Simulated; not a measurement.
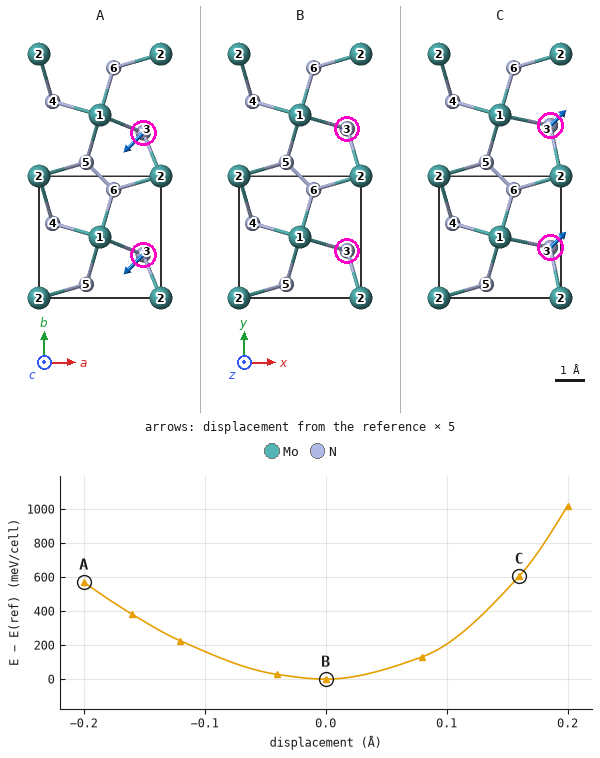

A scan of crystalline MoN2 (P4/mbm): N3 (one in each cell of 6 atoms) is moved along Cartesian [1 1 0], all else fixed. The lettered frames are marked on the plot. The picture is a ball-and-stick view of the cell of the calculation, repeated 1 × 2 × 2 with one cell outlined, seen along the c axis. The ringed atoms are those of the scanned coordinate. Blue arrows: displacements from the reference.

Computed with DFT PBE, scalar-relativistic, plane waves, PAW. (plane-wave cutoff 420 eV; k-point mesh 12 × 12 × 18; occupations gaussian; smearing width 0.15 eV; no spin polarisation). Energies (free energies at the smearing named) are counted from the relaxed crystal.

Describe the profile.

Of the computed points the lowest is at the displacement 0.00 Å, 0 meV/cell. A fit over the points gives a curvature at zero of about 38 eV/Å². The well is lopsided: at ±0.20 Å the energy is 1.8 times higher on the positive side. At the highest point the shortest interatomic distance is 1.17 Å, against 1.37 Å in the reference. The distortion takes the space group from P4/mbm to Amm2.

The computed points:

```csv
displacement (Å),E − E(ref) (meV/cell)
−0.20,571
−0.16,382
−0.12,225
−0.04,28
0.00,0
0.08,132
0.16,605
0.20,1020
```

Run times: 8 of the runs behind this (PBE single point; inputs of 6 atoms) took 15 to 36 s of wall time each (median 27 s), on one thread of Intel Xeon 6975P-C (Granite Rapids). Launch command: `dft run input.yaml --threads 1 --pin off --max-ram 2560MiB --backend cpu --events-out ev --progress --plain --runs-dir out`. The hosts were shared with other jobs. The program was a development build.
